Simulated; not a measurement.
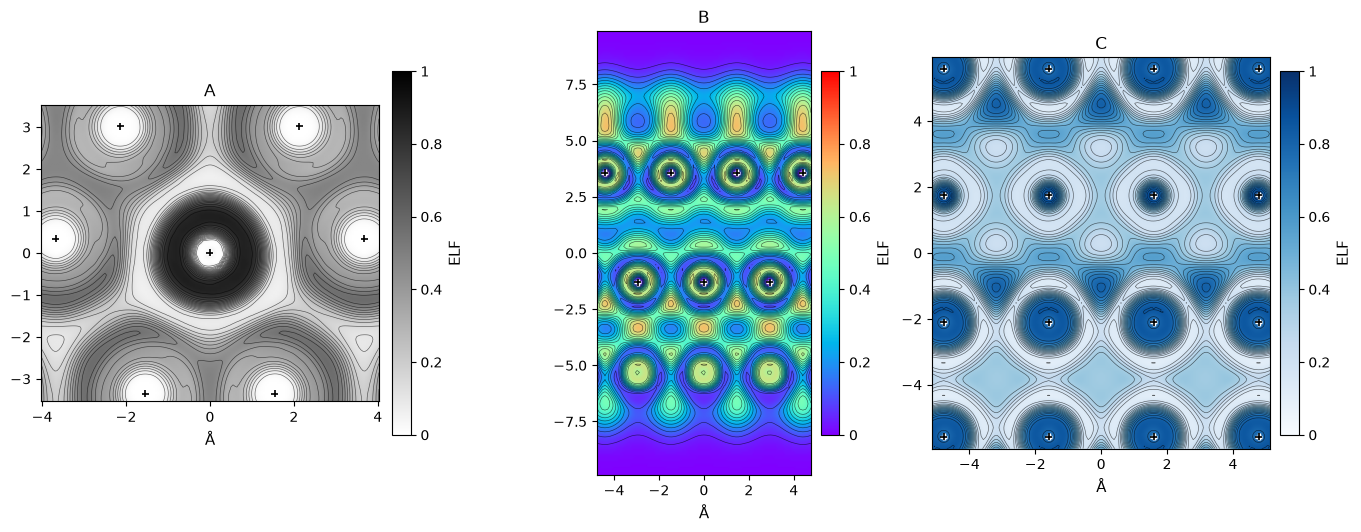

The electron localisation function of 3 systems, each on a plane through atoms (crosses mark nuclei in the plane).

The calculation used DFT PBE, scalar-relativistic, plane waves, PAW.

System 1: Hf$_{2}$Cu, the (010) plane of the conventional cell. Space group I4/mmm; computed without spin polarisation.

```
Hf Cu
1.0
     3.18601    0.00000    0.00000
     0.00000    3.18601    0.00000
     0.00000    0.00000   11.16954
Hf Cu
4 2
Direct
  0.00000 0.00000 0.34387
  0.50000 0.50000 0.84387
  0.50000 0.50000 0.15613
  0.00000 0.00000 0.65613
  0.00000 0.00000 0.00000
  0.50000 0.50000 0.50000
```

System 2: BaSn$_{3}$, the (001) plane of the conventional cell. Space group P6₃/mmc.

```xyz
8
Lattice="7.3562 0.0000 0.0000 -3.6781 6.3707 0.0000 0.0000 0.0000 5.5683" Properties=species:S:1:pos:R:3 pbc="T T T"
Ba    0.0000    4.2471    1.3921
Ba    3.6781    2.1235    4.1762
Sn    2.1333    5.4788    4.1762
Sn    3.6781    4.5869    1.3921
Sn   -2.1333    5.4788    4.1762
Sn    1.5448    0.8919    1.3921
Sn    0.0000    1.7838    4.1762
Sn    5.8114    0.8919    1.3921
```

System 3: Ti (slab), the (010) plane of the calculation cell, a cut from vacuum to vacuum. Computed without spin polarisation.

```
CELL_PARAMETERS angstrom
2.93858 0.00000 0.00000
-1.46929 5.30122 0.00000
0.00000 0.00000 26.53443
ATOMIC_POSITIONS crystal
Ti 0.79109 0.58275 0.28636
Ti 0.06396 0.12832 0.30055
Ti 0.39921 0.79905 0.36580
Ti 0.66962 0.33951 0.37986
Ti 0.01901 0.03841 0.45122
Ti 0.28793 0.57571 0.46465
Ti 0.63389 0.26793 0.53535
Ti 0.90281 0.80523 0.54878
Ti 0.25219 0.50412 0.62014
Ti 0.52261 0.04459 0.63420
Ti 0.85786 0.71532 0.69945
Ti 0.13073 0.26089 0.71364
```

Question: Which map belongs to which system?

Answer: Panel A is system 2, BaSn$_{3}$: the plane holds Ba and Sn. Sn–Sn (3.09 Å): the ELF is about 0.50 at the midpoint. Panel B is system 3, Ti: the plane holds Ti. Panel C is system 1, Hf$_{2}$Cu: the plane holds Hf and Cu. Cu–Cu (3.19 Å): the ELF is about 0.35 at the midpoint.

Wall times: PBE cell relaxation (2 runs, 3 to 8 atoms), 39 s to 3.6 min each on 1 to 4 threads; PBE relaxation (12 atoms), 21 min on one thread. They ran on various AMD EPYC, Arm Neoverse and Intel Xeon processors. Launch command of the longest: `dft run input.yaml --threads 1 --pin off --max-ram 2560MiB --backend cpu --events-out ev --progress --plain --runs-dir out`. This isn't a like-for-like benchmark. The hosts were shared, and the program was a development build.
